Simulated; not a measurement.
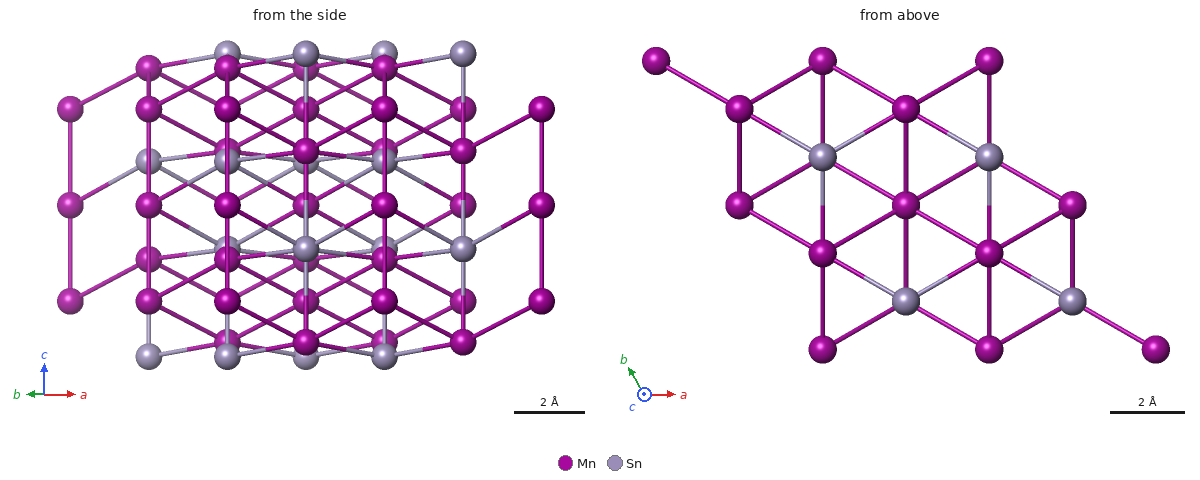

A ball-and-stick picture of a periodic slab, seen from the side and from above. The surface normal points up in side views; the vacuum is left out. 2×2 cells are drawn in the plane, with atoms at the edges repeated.

The cell holds 7 Mn, 4 Sn. The slab was cut from bulk Mn2Sn (P6_3/mmc).

**Read the thickness off the scale bar.**

About 9 Å from the lowest to the highest atom.

**What is the orientation of the surface?**

(0 0 1).

Starting structure: a structure based on an entry of the Crystallography Open Database, from which, or from its relaxed cell, a slab was cut. The atoms were relaxed in a fixed cell with DFT PBE, scalar-relativistic, plane waves, PAW.

Cost: the PBE relaxation behind this (11 atoms in its input) took 9.2 min on 2 threads of Intel Xeon Platinum 8259CL (Skylake/Cascade Lake), with a peak memory of 1.4 GiB. The host was shared, so the time is rough. The program was a development build.
